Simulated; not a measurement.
**NbH₂: band-structure calculation**

NbH₂ (3 atoms in the cell), computed with DFT, LDA, all-electron LAPW, scalar-relativistic, no spin polarisation.

The structure derives from an entry of the Crystallography Open Database. It belongs to a series of runs on one base structure; here: equal xx and yy strain of -2 %. Figures and captions count atoms from 1; the log counts them from 0 in places.

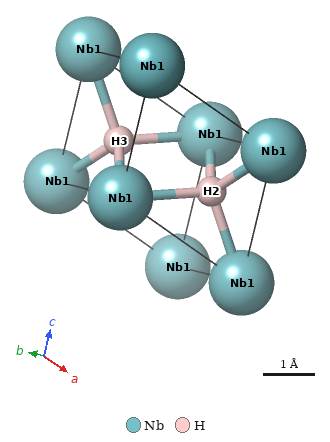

The input geometry (ball-and-stick view of the reduced cell, seen slightly off an axis; atoms are numbered from 1 in the order of the input). An atom can appear more than once, as a periodic image.

The input:
```yaml
crystal:
  lattice:
    - [0.0, 2.23587, 2.2815]
    - [2.23587, 0.0, 2.2815]
    - [2.23587, 2.23587, 0.0]
  atoms:
    - { symbol: Nb, position: [0.0, 0.0, 0.0] }
    - { symbol: H, position: [0.25, 0.25, 0.25] }
    - { symbol: H, position: [0.75, 0.75, 0.75] }
kpoints:
  mp_grid: { grid: [15, 15, 15] }
  band_path:
    path:
      - [0.0, 0.0, 0.0]
      - [0.0, 0.5, 0.5]
      - [0.25, 0.75, 0.5]
      - [0.0, 0.5, 0.0]
      - [0.0, 0.0, 0.0]
      - [0.5, 0.5, 0.0]
      - [0.37005, 0.62995, 0.0]
      - [-0.37005, 0.37005, 0.0]
      - [0.0, 0.0, 0.0]
    npoints: 5
scf:
  occupations: { method: fermi_dirac, width: 0.03 }
hamiltonian:
  xc: lda
  pseudopotentials: { kind: all_electron, lapw: { basis_error: 0.001 } }
output:
  forces: true
  stress: true
  eigenvalues: true
```

Hardware: 1 thread of Intel Xeon (Granite Rapids), 32 GiB of memory available, shared host.

Command:
```bash
dft run input.yaml --threads 1 --pin off --max-ram 4096MiB --backend cpu --events-out ev --progress --plain --runs-dir out
```

Output:
```
LAPW: plane waves up to 8.564 Å⁻¹, error target 1.0e-3 eV per atom; small_component_spin mean_spin; H in spheres of 0.670 Å, 1 of its electrons in bands, Dirac shells []; Nb in spheres of 1.280 Å, 31 of its electrons in bands, Dirac shells [] (how accurate: hamiltonian.pseudopotentials.lapw.basis_error, Limitations)
Engine: dft, x86_64-unknown-linux-gnu
Pseudopotentials: kind: all_electron
Pseudopotential: Nb, LAPW, valence charge 31, lapw/all_electron/scalar/gaussian/Nb, Koelling and Harmon's equation, gaussian nucleus
Pseudopotential: H, LAPW, valence charge 1, lapw/all_electron/scalar/gaussian/H, Koelling and Harmon's equation, gaussian nucleus
Functional definition: SPW92
  exchange = slater_x
  correlation = pw_c
Crystal: 3 atoms, lattice volume = 22.811 Å³
Basis set: ecut = 279.4165667556985 eV, 259 PW (Γ), exchange–correlation at level 2
Bands: 21, of which v1, the nominal top of the filled ones, is band 17 counted from 1 (16 counted from 0)
Symmetry: 16 space group operations
Space group: I4/mmm (ITA 139), of the structure as read, at distance tolerance 2.8e-5 Å
k-points: 288 of 3375
Non-local potential: Nb, projectors of the file, none
Non-local potential: H, projectors of the file, none
Initial density: superposition of atomic densities (chi_scale 0.1, normalization cell, long waves kept (reshape's long-wave potential 0.00 eV rms))
Initial wavefunctions: plane waves of lowest kinetic energy (no species holds an atomic orbital)
Functional: x = slater, c = lda
iter 1 solved again at ethr=6.06e-3 eV; its pass at ethr=1.00e-1 eV (dr2=2.00e0 eV) is discarded
SCF iter   1: F=—  HF=-103869.821597 eV  |F-HF|=—  |Δ(HF+E_count)|=         —  Δρ=9.62e-2  dr2=2.00e0  ethr=6.06e-3  ⟨swp⟩=2.0  Hψ=40538  notcnv=0
preconditioner: auto → Kerker (q_TF=auto, 2.901 Å⁻¹)  [metal: Δε(μ)=0.009 eV  Ē_g=9.834 eV  σ=0.030 eV  W_gap=0.08  n_scr=14 (ndim 8)  ℏωp=20.6 eV  f_vac=0.000  D(μ)=0.93/eV (n_scr^D=8)]
SCF iter   2: F=—  HF=-103868.625146 eV  |F-HF|=—  |Δ(HF+E_count)|=    1.20e0  Δρ=4.61e-2  dr2=5.02e-1  ethr=6.05e-3  ⟨swp⟩=2.4  Hψ=16466  notcnv=0
SCF iter   3: F=—  HF=-103868.459601 eV  |F-HF|=—  |Δ(HF+E_count)|=   1.66e-1  Δρ=2.09e-2  dr2=1.15e-1  ethr=1.52e-3  ⟨swp⟩=2.3  Hψ=18477  notcnv=0
iter 4 solved again at ethr=2.23e-5 eV; its pass at ethr=3.48e-4 eV (dr2=7.37e-3 eV) is discarded
SCF iter   4: F=—  HF=-103868.441621 eV  |F-HF|=—  |Δ(HF+E_count)|=   1.80e-2  Δρ=5.24e-3  dr2=7.38e-3  ethr=2.23e-5  ⟨swp⟩=2.0  Hψ=30745  notcnv=0
SCF iter   5: F=—  HF=-103868.440824 eV  |F-HF|=—  |Δ(HF+E_count)|=   7.97e-4  Δρ=1.51e-3  dr2=5.31e-4  ethr=2.23e-5  ⟨swp⟩=2.0  Hψ=17527  notcnv=0
SCF iter   6: F=—  HF=-103868.440787 eV  |F-HF|=—  |Δ(HF+E_count)|=   3.73e-5  Δρ=5.86e-4  dr2=8.61e-5  ethr=1.61e-6  ⟨swp⟩=2.0  Hψ=17468  notcnv=0
SCF iter   7: F=—  HF=-103868.440774 eV  |F-HF|=—  |Δ(HF+E_count)|=   1.24e-5  Δρ=9.54e-5  dr2=2.46e-6  ethr=2.61e-7  ⟨swp⟩=2.0  Hψ=17467  notcnv=0
SCF iter   8: F=—  HF=-103868.440773 eV  |F-HF|=—  |Δ(HF+E_count)|=   6.01e-7  Δρ=2.76e-5  dr2=1.72e-7  ethr=7.45e-9  ⟨swp⟩=3.0  Hψ=18044  notcnv=0
SCF iter   9: F=-103868.440773 eV  HF=-103868.440773 eV  |F-HF|=1.46e-10  |Δ(HF+E_count)|=   8.29e-8  Δρ=3.51e-6  dr2=1.97e-9  ethr=5.20e-10  ⟨swp⟩=2.0  Hψ=17467  notcnv=0
SCF 1 converged in 9 iterations: F = -103868.440773 eV  dr2 = 1.97e-9
```

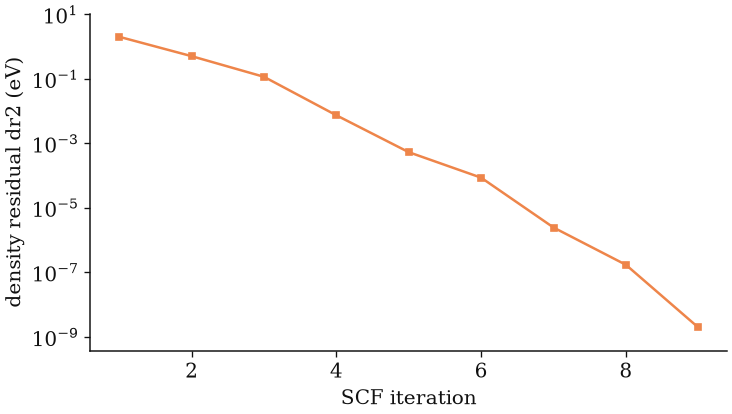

Convergence of the self-consistent field: density residual dr2 against the SCF iteration. The residual falls at every step.

```
NSCF: frozen V_eff on 41 k-points
SCF converged after 9 iterations
Free energy (F): -103868.440773 eV
Harris-Foulkes:  -103868.440773 eV  (|F-HF|=1.46e-10)
Internal energy: -103868.437781 eV  (E = F + TS)
E sigma→0 (E₀):  -103868.439277 eV
Entropy (-TS):   -0.002992 eV (-0.997 meV/atom)
Fermi energy:    17.316793 eV
--- Per-component energies (eV) ---
  E_band       = -4617.491682
  E_kinetic    = 107425.484739
  E_xc         = -3149.667599
  E_electrostatic = -208144.254921  (all electrons and nuclei)
  E_smearing   = -0.002992  (= −TS)
  E_closure    = 0.000000  (closes the sum)
  E_atoms      = -103849.164357  (free atoms, spherical and without spin; not in F)
  Σ components = -103868.440773   (vs F -103868.440773, Δ=0.00e0)
  Basis errors (estimates in eV, not in F): energy 4.9e-4 per atom: plane waves 4.4e-4 (2.8e-4 summed), levels above the bands 8.0e-129, relativity 4.1e-9, radial functions 4.6e-5, core shells 1.0e-12; eigenvalues (radial functions only) 1.1e-5; not estimated: angular momenta, meshes, grids; target (lapw.basis_error) 1.0e-3; muffin-tin radii H 0.670 Å, Nb 1.280 Å
--- Forces (eV/Å), atoms counted from 1 ---
  atom   1  Nb     0.00000000     0.00000000    -0.00000000
  atom   2  H      0.00000000     0.00000000     0.00000000
  atom   3  H     -0.00000000     0.00000000     0.00000000
  max |Σ_I F_I| component: 4.34e-19 eV/Å
--- Stress (GPa, compression-positive) ---
        0.059475       0.000000       0.000000
        0.000000       0.059475       0.000000
        0.000000       0.000000      -2.831875
  P = ⅓ Tr σ = -0.9043 GPa (-9.043 kbar)
--- Band table (eV; the first three rows and the last of 288) ---
  k-point 0: bands = ["-417.0008", "-325.6192", "-325.6192", "-325.6163", "-175.8714", "-175.8707", "-175.8707", "-175.8651", "-175.8612", "-37.8813", "-13.6843", "-13.6705", "-13.6705", "6.4617", "15.7767", "15.9287", "15.9287", "16.2505", "18.5010", "18.7723", "29.9873"]
  k-point 1: bands = ["-417.0008", "-325.6192", "-325.6192", "-325.6163", "-175.8714", "-175.8707", "-175.8707", "-175.8651", "-175.8612", "-37.8768", "-13.7129", "-13.6833", "-13.6744", "6.5904", "14.6996", "15.8912", "15.9950", "17.5881", "18.4493", "18.7100", "28.7262"]
  k-point 2: bands = ["-417.0008", "-325.6192", "-325.6192", "-325.6163", "-175.8714", "-175.8707", "-175.8707", "-175.8651", "-175.8612", "-37.8643", "-13.8140", "-13.6979", "-13.6855", "6.9558", "13.5598", "16.0538", "16.1665", "18.3491", "18.5755", "19.1810", "27.3904"]
  k-point 287: bands = ["-417.0008", "-325.6192", "-325.6192", "-325.6163", "-175.8714", "-175.8707", "-175.8707", "-175.8651", "-175.8612", "-37.7490", "-14.4495", "-13.9371", "-13.9151", "9.7386", "12.1724", "12.8511", "20.0976", "20.2888", "20.4967", "24.2263", "25.0793"]
```

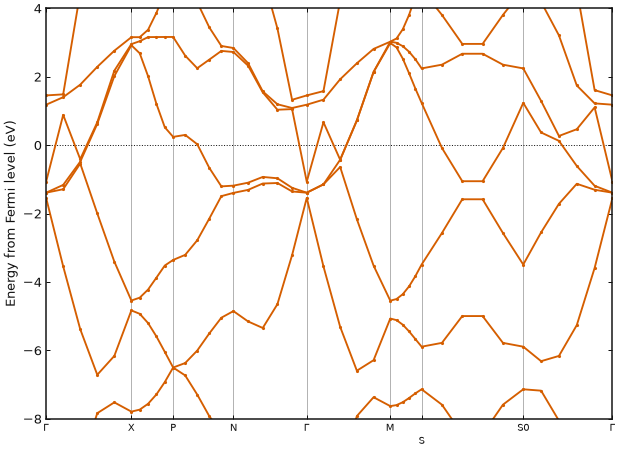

Band structure along Γ–X–P–N–Γ–M–S–S0–Γ, with energies from the Fermi level. Bands cross the Fermi level: a metal at this level of theory.

Results in brief:

| quantity | value |
| --- | --- |
| outcome | converged |
| space group (tolerance 0.01 Å) | I4/mmm (139) |
| electrons in bands | 33 |
| free energy | −103868.4408 eV |
| Fermi energy | 17.317 eV |
| pressure | −0.90 GPa |
| electronic character | metal |
| largest force (length of the vector) | under 0.001 eV/Å |
| wall time | 22 s |
| peak memory | 0.65 GiB |
